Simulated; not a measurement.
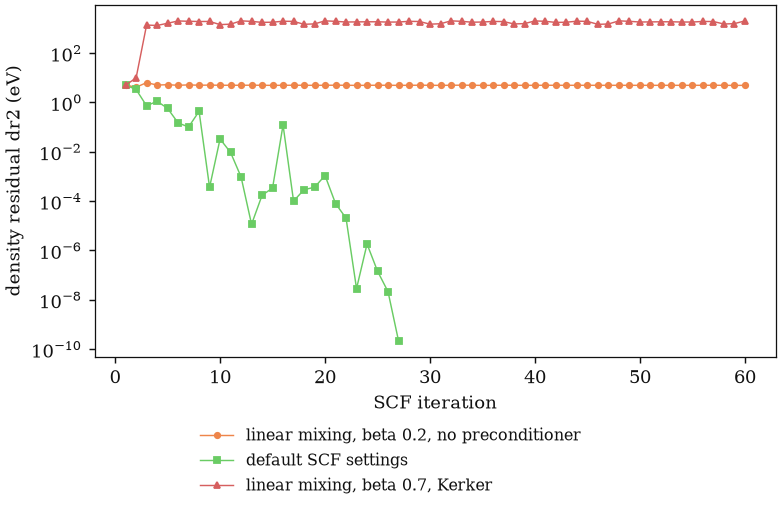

The same cell was run with different SCF settings; each curve is one run.
- system: YbSb (Fm-3m, 2 atoms in the cell)
- method: DFT, PBE, PAW, plane waves, scalar-relativistic; cutoff 420 eV, 9×9×9 k-mesh, Fermi–Dirac smearing of 0.05 eV, collinear spins

Which runs converged, and in how many iterations?

Answer. “default SCF settings” converged in 27 iterations. “linear mixing, beta 0.2, no preconditioner” stopped unconverged after 60 (a two-step oscillation of the energy, not drawn). “linear mixing, beta 0.7, Kerker” stopped unconverged after 60 (the residual grew by about 3 orders of magnitude and ended in a two-step oscillation of the energy, not drawn).

Cost: 3 timed runs behind this (inputs of 2 atoms; 2 unconverged or failed) lasted 7 to 24 s of wall time each, on 2 threads of Intel Xeon 6975P-C (Granite Rapids). The hosts were shared, and the program was a development build.
